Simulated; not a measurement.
**I: density, localisation and related maps**

The calculation's input:

```
crystal:
  lattice:
    - [2.5383465792, -3.7066249365, 0.0]
    - [2.5383465792, 3.7066249365, 0.0]
    - [-1.620874837, 0.0, 2.3810977968]
  atoms:
    - { symbol: I, position: [0.5, 0.5, 0.5] }
hamiltonian:
  xc: pbe
  pseudopotentials: { kind: paw }
kpoints:
  mp_grid: { grid: [7, 7, 11] }
scf:
  occupations: { method: fermi_dirac, width: 0.05 }
output:
  forces: true
  stress: true
  eigenvalues: true
  write_density: true
  write_potential: true
  elf: true
  volumetric_format: npy
```

Launched as:

```sh
dft run input.yaml --threads 2 --pin off --max-ram 5120MiB --backend cpu --events-out ev --progress --plain --runs-dir out
```

Below, planes, directions and counts refer to the conventional cell (a = 5.08 Å, b = 7.41 Å, c = 2.88 Å, α = 90.00°, β = 124.24°, γ = 90.00°).

Space group C2/m; a cell that goes back to a database of computed crystals (as listed there, or changed since), not necessarily the ambient phase.

These are results of Kohn-Sham DFT of a periodic cell, PBE, built-in PAW, not measurements.

The density is the valence pseudo-density of a PAW calculation; it isn't the true density close to the nuclei.

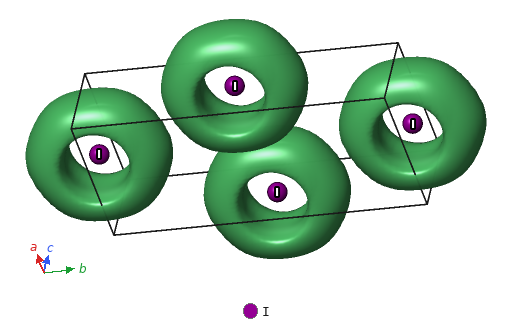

Figure 1. Isosurface of the electron localisation function at 0.65 (green), seen at an oblique angle. Only the valence region is drawn (cores and ρ < 0.01 e/Å³ removed).

Question: Describe the localisation domains.

Answer: At this value the surface marks out two regions wrapped around I (the valence shell of each), counted in one cell of 2 atoms. Regions shared between cells count once. Profiles from the grid: I–I (2.88 Å): the ELF is about 0.45 at the midpoint.

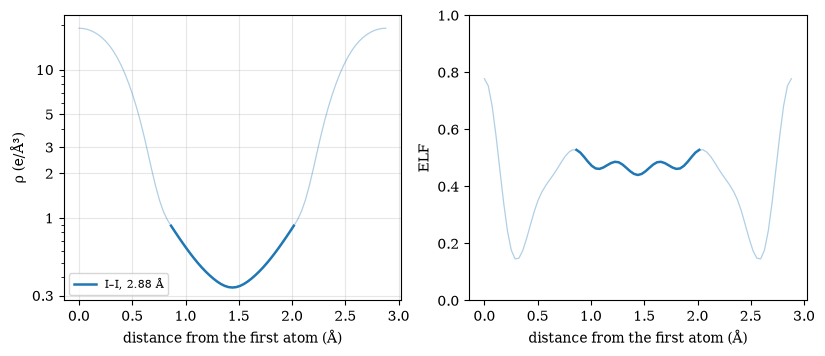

Figure 2. Valence electron density and ELF along straight lines between neighbouring atoms. Thin, pale parts lie inside the atomic spheres.

Question: What can be read from the curves?

Answer: I–I (2.88 Å): the density is about 0.34 e/Å³ at the midpoint; the ELF is about 0.45 at the midpoint.

Question: Metal or insulator at this level of theory?

Answer: It is gapless in this calculation (a metal or semimetal).

Time and hardware: the PBE single point behind this needed 3.3 s of wall time on 2 threads of Arm Neoverse V1, with a peak memory of 0.36 GiB. The host was shared with other jobs. The program was a development build.
